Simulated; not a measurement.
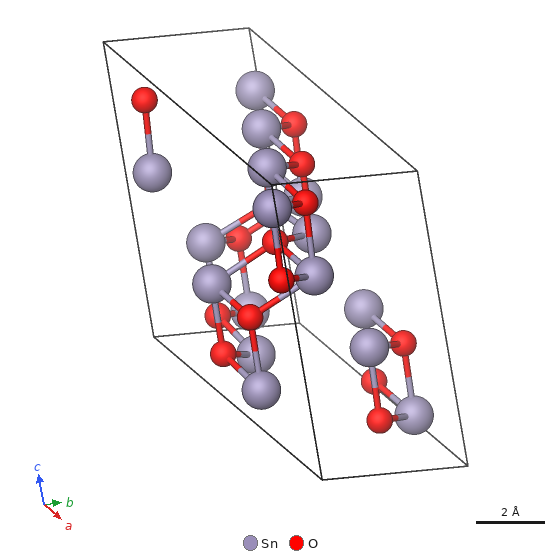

The crystal in a ball-and-stick representation, seen from a general direction. The edges of the supercell are marked. The host is SnO, in a cell of 32 sites, and the cell carries a charge of +1.

**How does this supercell depart from the perfect host?**

An oxygen vacancy. Around the empty site lie four Sn and four O at about 2.4 to 2.7 Å.

Method used: DFT PBE, scalar-relativistic, plane waves, PAW. It ran with 420 eV cutoff, the zone sampled with 3×3×3 points, Gaussian smearing of 0.02 eV, collinear spins.

**Does the defect leave unpaired spin?**

No net moment in this solution; with an odd number of electrons that comes from partly filled bands.

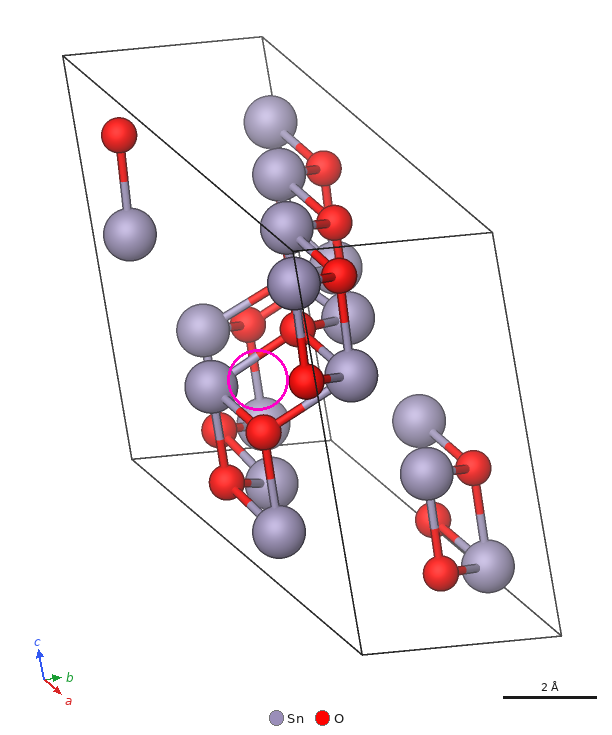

The same cell with a ring at the defect's site.

The atoms were relaxed in the host's cell with DFT PBE, scalar-relativistic, plane waves, PAW.

The PBE relaxation behind this (31 atoms in its input) took 31 min of wall time on 4 threads of Intel Xeon at 2.5 GHz (Skylake/Cascade Lake), with a peak memory of 3.8 GiB. The machine was shared, so the time is rough. The program was a development build.
